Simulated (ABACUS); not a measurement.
## Energy of AlFe along an even scaling of the cell

System: AlFe (Pm-3m, 2 atoms in the cell).
Method: Kohn-Sham DFT of a periodic cell, PBE, PseudoDojo NC SR 0.4.1 PBE standard, spin-polarised (ABACUS 3.10.1).

The 7 runs differ only in the geometry, by an even scaling of the cell at fixed fractional positions. The structure derives from an entry of the Crystallography Open Database.

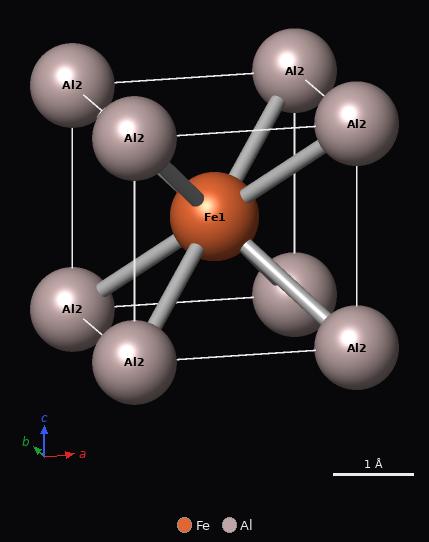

Figure 1. The structure of run 4 (ball-and-stick view of the cell of the calculation, seen slightly off an axis; atoms are numbered from 1 in the order of the input).

**Input of run 4**
```
INPUT_PARAMETERS
suffix              AlFe
calculation         scf
basis_type          pw
pseudo_dir          ./
symmetry            1
dft_functional      pbe
ecutwfc             90
pseudo_rcut         10
nspin               2
nbands              16
ks_solver           dav
smearing_method     fd
smearing_sigma      0.00367493
scf_thr             1e-08
scf_nmax            100
mixing_type         broyden
mixing_beta         0.4
cal_force           1
cal_stress          1
kpar                4
```

**File STRU of run 4**
```
ATOMIC_SPECIES
Fe 55.8450 Fe.upf
Al 26.9815 Al.upf

LATTICE_CONSTANT
1.8897261246

LATTICE_VECTORS
2.9100000000 0.0000000000 0.0000000000
0.0000000000 2.9100000000 0.0000000000
0.0000000000 0.0000000000 2.9100000000

ATOMIC_POSITIONS
Direct

Fe
0.0
1
0.5000000000 0.5000000000 0.5000000000 1 1 1 mag 3

Al
0.0
1
0.0000000000 0.0000000000 0.0000000000 1 1 1 mag 0
```

**File KPT of run 4**
```
K_POINTS
0
Gamma
9 9 9 0 0 0
```

Command:
```bash
OMP_NUM_THREADS=1 mpirun -np 4 abacus > log
```

Run 5 differs from it as follows:
```diff
-2.9100000000 0.0000000000 0.0000000000
-0.0000000000 2.9100000000 0.0000000000
-0.0000000000 0.0000000000 2.9100000000
+2.9292720848 0.0000000000 0.0000000000
+0.0000000000 2.9292720848 0.0000000000
+0.0000000000 0.0000000000 2.9292720848
```

**Results, with one run withheld**

```csv
run,volume per atom (Å³),"free energy per atom, from the lowest run given (meV)",pressure (GPa)
1,11.582,3.77,4.38
2,11.828,0.00,0.47
3,12.075,1.92,−3.03
4,12.321,8.93,−6.17
5,12.568,?,?
6,12.814,35.89,−11.25
7,13.060,54.71,−13.34
```

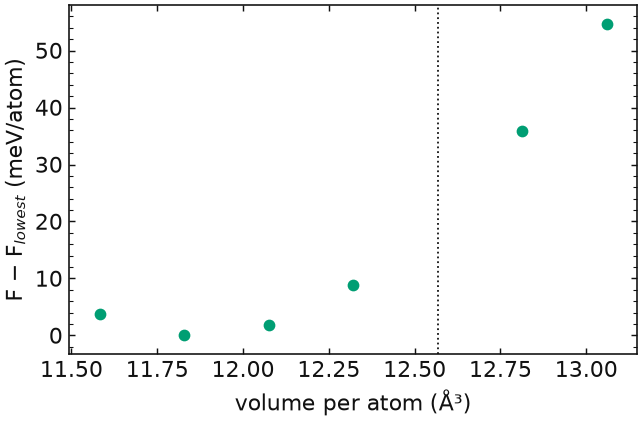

Figure 2. Free energy per atom of the runs given; the dotted line marks run 5.

Estimate the energy of run 5 from the others.

A cubic polynomial in V^(−2/3) (the Birch–Murnaghan form), fitted to the 6 runs given, misses them by at most 0.02 meV per atom. With x = V^(−2/3) − 0.18806 Å⁻², it reads F = 6.8298 − 3279.5 x + 3.8417e+05 x² + 1.1444e+06 x³ (meV per atom). At run 5 it gives 20.47 meV per atom, and the run itself gives 20.44. The slope of the fit gives a pressure −dF/dV of −8.81 GPa there, and the run prints −8.91 GPa. The two needn't agree exactly: the fit is approximate, and the printed stress carries an error of its own. The fit has its minimum at 11.863 Å³ per atom, where V d²F/dV² gives 177 GPa: the bulk modulus at this level, since symmetry fixes the shape and the positions.

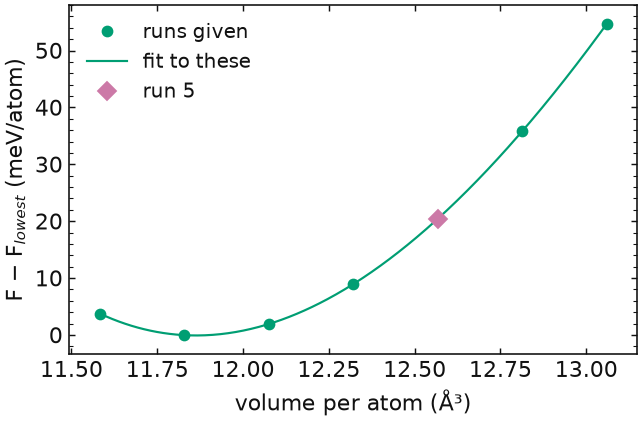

Figure 3. The fit and the withheld run.

**Some lines of the output (run 5)**
```
[...]
 E_Fermi        1.0142561426         13.7996627712
 E_Fermi        0.9776530183         13.3016517160
 E_Fermi        0.9788818037         13.3183701987
 E_Fermi        0.9710524884         13.2118468994
 E_Fermi        0.9722154657         13.2276700178
 E_Fermi        0.9724622180         13.2310272545
 E_Fermi        0.9721925020         13.2273575803
 E_Fermi        0.9721200985         13.2263724806
 E_KS(sigma->0) -255.3500587144      -3474.2157831506
 E_Fermi        0.9720825943         13.2258622095
 final etot is -3474.2260053 eV
 EFERMI = 13.22586221 eV
 TOTAL-PRESSURE: -89.059269 KBAR
 !FINAL_ETOT_IS -3474.2260052587034806 eV
```

Run times: 7 timed runs behind this (PBE equation of state; inputs of 2 atoms) took 11 to 16 s of wall time each (median 11 s), on 4 MPI ranks of Intel Xeon Platinum 8488C (Sapphire Rapids). The hosts were shared, so the times are rough.
